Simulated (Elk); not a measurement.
# A series of single points on TaRu

System: TaRu (Cmmm, 2 atoms in the cell).
Method: Kohn-Sham DFT of a periodic cell, PBEsol, APW+lo converged, no spin polarisation (Elk 11.2.3 (patched build)).

The 7 runs differ only in the geometry, by an even scaling of the cell at fixed fractional positions. The structure derives from a Materials Project entry.

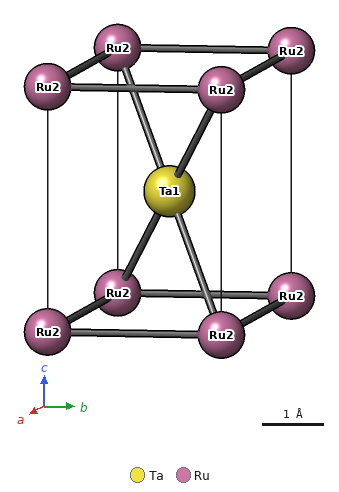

Figure 1. The structure of run 4 (ball-and-stick view of the cell of the calculation, seen slightly off an axis; atoms are numbered from 1 in the order of the input). An atom can appear more than once, as a periodic image.

### The input (elk.in) of run 4
```
tasks
  0

xctype
  22

rgkmax
  10.0

gmaxvr
  20.0

lmaxapw
  10

lmaxo
  10

nrmtscf
  1.5

nxlo
  2

lorbcnd
  .true.

nempty
  8

epspot
  1e-06

epsengy
  1e-05

maxscl
  120

stype
  3

swidth
  0.001837466

tforce
  .true.

sppath
  './'

avec
  3.12583755672 -4.42500725986 0.00000000000
  3.12583755672 4.42500725986 0.00000000000
  0.00000000000 0.00000000000 7.86583948484

atoms
  2
  'Ta.in'
  1
  0.5000000000 0.5000000000 0.5000000000   0.000 0.000 0.000
  'Ru.in'
  1
  0.0000000000 0.0000000000 0.0000000000   0.000 0.000 0.000

ngridk
  10 10 7
```

### Species file Ta.in of run 4
```
 'Ta'                                       : spsymb
 'tantalum'                                 : spname
  -73.0000                                  : spzn
   329847.8435                              : spmass
  0.234082E-06    2.4400    44.8877    700    : rminsp, rmt, rmaxsp, nrmt
  21                                        : nstsp
   1   0   1   2.00000  T                   : nsp, lsp, ksp, occsp, spcore
   2   0   1   2.00000  T
   2   1   1   2.00000  T
   2   1   2   4.00000  T
   3   0   1   2.00000  T
   3   1   1   2.00000  T
   3   1   2   4.00000  T
   3   2   2   4.00000  T
   3   2   3   6.00000  T
   4   0   1   2.00000  T
   4   1   1   2.00000  T
   4   1   2   4.00000  T
   4   2   2   4.00000  T
   4   2   3   6.00000  T
   4   3   3   6.00000  F
   4   3   4   8.00000  F
   5   0   1   2.00000  F
   5   1   1   2.00000  F
   5   1   2   4.00000  F
   5   2   2   3.00000  F
   6   0   1   2.00000  F
   1                                        : apword
    0.1500   0  F                           : apwe0, apwdm, apwve
   0                                        : nlx
   7                                        : nlorb
   0   2                                    : lorbl, lorbord
    0.1500   0  F                           : lorbe0, lorbdm, lorbve
    0.1500   1  F
   1   2                                    : lorbl, lorbord
    0.1500   0  F                           : lorbe0, lorbdm, lorbve
    0.1500   1  F
   2   2                                    : lorbl, lorbord
    0.1500   0  F                           : lorbe0, lorbdm, lorbve
    0.1500   1  F
   3   2                                    : lorbl, lorbord
    0.1500   0  F                           : lorbe0, lorbdm, lorbve
    0.1500   1  F
   3   2                                    : lorbl, lorbord
    0.1500   0  F                           : lorbe0, lorbdm, lorbve
   -0.8655   0  T
   0   2                                    : lorbl, lorbord
    0.1500   0  F                           : lorbe0, lorbdm, lorbve
   -2.6690   0  T
   1   2                                    : lorbl, lorbord
    0.1500   0  F                           : lorbe0, lorbdm, lorbve
   -1.3498   0  T
```

### Species file Ru.in of run 4
```
 'Ru'                                       : spsymb
 'ruthenium'                                : spname
  -44.0000                                  : spzn
   184239.3393                              : spmass
  0.301511E-06    2.2600    45.0592    600    : rminsp, rmt, rmaxsp, nrmt
  15                                        : nstsp
   1   0   1   2.00000  T                   : nsp, lsp, ksp, occsp, spcore
   2   0   1   2.00000  T
   2   1   1   2.00000  T
   2   1   2   4.00000  T
   3   0   1   2.00000  T
   3   1   1   2.00000  T
   3   1   2   4.00000  T
   3   2   2   4.00000  T
   3   2   3   6.00000  T
   4   0   1   2.00000  F
   4   1   1   2.00000  F
   4   1   2   4.00000  F
   4   2   2   4.00000  F
   4   2   3   3.00000  F
   5   0   1   1.00000  F
   1                                        : apword
    0.1500   0  F                           : apwe0, apwdm, apwve
   0                                        : nlx
   6                                        : nlorb
   0   2                                    : lorbl, lorbord
    0.1500   0  F                           : lorbe0, lorbdm, lorbve
    0.1500   1  F
   1   2                                    : lorbl, lorbord
    0.1500   0  F                           : lorbe0, lorbdm, lorbve
    0.1500   1  F
   2   2                                    : lorbl, lorbord
    0.1500   0  F                           : lorbe0, lorbdm, lorbve
    0.1500   1  F
   0   2                                    : lorbl, lorbord
    0.1500   0  F                           : lorbe0, lorbdm, lorbve
   -2.8048   0  T
   1   2                                    : lorbl, lorbord
    0.1500   0  F                           : lorbe0, lorbdm, lorbve
   -1.6670   0  T
   2   2                                    : lorbl, lorbord
    0.1500   0  F                           : lorbe0, lorbdm, lorbve
   -0.1922   0  T
```

Command:
```bash
OMP_NUM_THREADS=2 elk
```

Lattice vectors (Å) and fractional positions of run 4:
```
   1.654122   -2.341613    0.000000
   1.654122    2.341613    0.000000
   0.000000    0.000000    4.162423
Ta  0.500000  0.500000  0.500000
Ru  0.000000  0.000000  0.000000
```

Run 6 has the same physical settings and fractional positions; its lattice vectors (Å) are:
```
   1.675889   -2.372427    0.000000
   1.675889    2.372427    0.000000
   0.000000    0.000000    4.217198
```

### Results, with one run withheld

```tsv
run	volume per atom (Å³)	free energy per atom, from the lowest run given (meV)
1	15.155	8.47
2	15.477	0.00
3	15.800	2.79
4	16.122	15.59
5	16.445	37.45
6	16.767	?
7	17.090	104.47
```

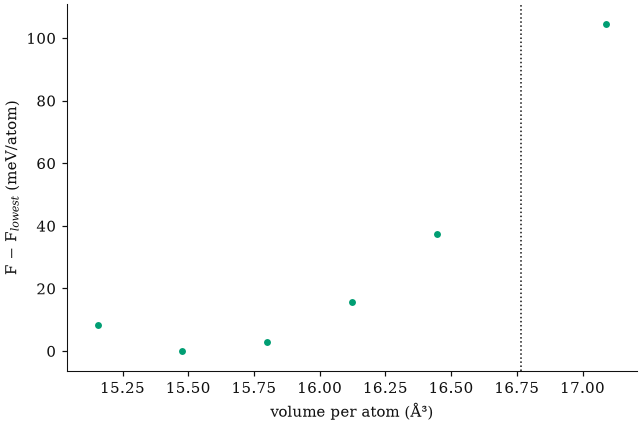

Figure 2. Free energy per atom of the runs given; the dotted line marks run 6.

Estimate the energy of run 6 from the others.

A cubic polynomial in V^(−2/3) (the Birch–Murnaghan form), fitted to the 6 runs given, misses them by at most 0.01 meV per atom. With x = V^(−2/3) − 0.15753 Å⁻², it reads F = 9.3637 − 6533.8 x + 1.0999e+06 x² + 1.2426e+06 x³ (meV per atom). At run 6 it gives 67.30 meV per atom, and the run itself gives 67.36. The fit has its minimum at 15.554 Å³ per atom, where V d²F/dV² gives 262 GPa. Cell shape and fractional positions are held, so this is the stiffness under even scaling; the relaxed bulk modulus wasn't computed.

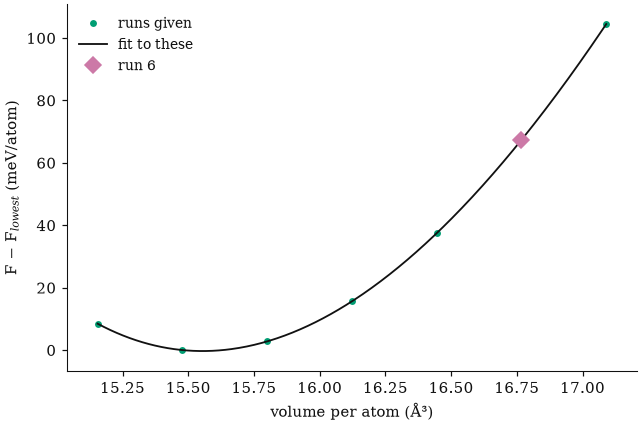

Figure 3. The fit and the withheld run.

### End of the output (run 6)
```
[...]

Charges :
 core                        :    74.00000000
 valence                     :    43.00000000
 interstitial                :    4.571873395
 muffin-tins (core leakage)
  species : 1 (Ta)
   atom 1                    :    70.59688672     (  0.1904579079E-05)
  species : 2 (Ru)
   atom 1                    :    41.83123988     ( -0.4042192465E-06)
 total in muffin-tins        :    112.4281266
 total calculated charge     :    116.9999992
 total charge                :    117.0000000
 error                       :   0.7888873768E-06

┌──────────────────────────────┐
│ Self-consistent loop stopped │
└──────────────────────────────┘

Wrote STATE.OUT

Warning : forces can be off the total's slope at a low rgkmax or by a GGA

Forces :
 species :    1 (Ta)
  atom :    1
   Hellmann-Feynman          :     0.00000000    0.00000000    0.00000000
   IBS                       :     0.00000000    0.00000000    0.00000000
   total force               :     0.00000000    0.00000000    0.00000000
   total magnitude           :     0.00000000
 species :    2 (Ru)
  atom :    1
   Hellmann-Feynman          :     0.00000000    0.00000000    0.00000000
   IBS                       :     0.00000000    0.00000000    0.00000000
   total force               :     0.00000000    0.00000000    0.00000000
   total magnitude           :     0.00000000
```

Warnings of the run: forces can be off the total's slope: 2 to 8 per cent in diamond at rgkmax 7 and under, 4e-4 Ha/bohr in iron by PBE: check them with a larger rgkmax. Spin–orbit coupling is left out, which matters for Ta.

Timing: 7 timed runs behind this (PBEsol equation of state; inputs of 2 atoms) needed 3.8 to 4.1 min of wall time each (median 4 min), on 2 threads of Arm Neoverse V2. The hosts were shared with other jobs.
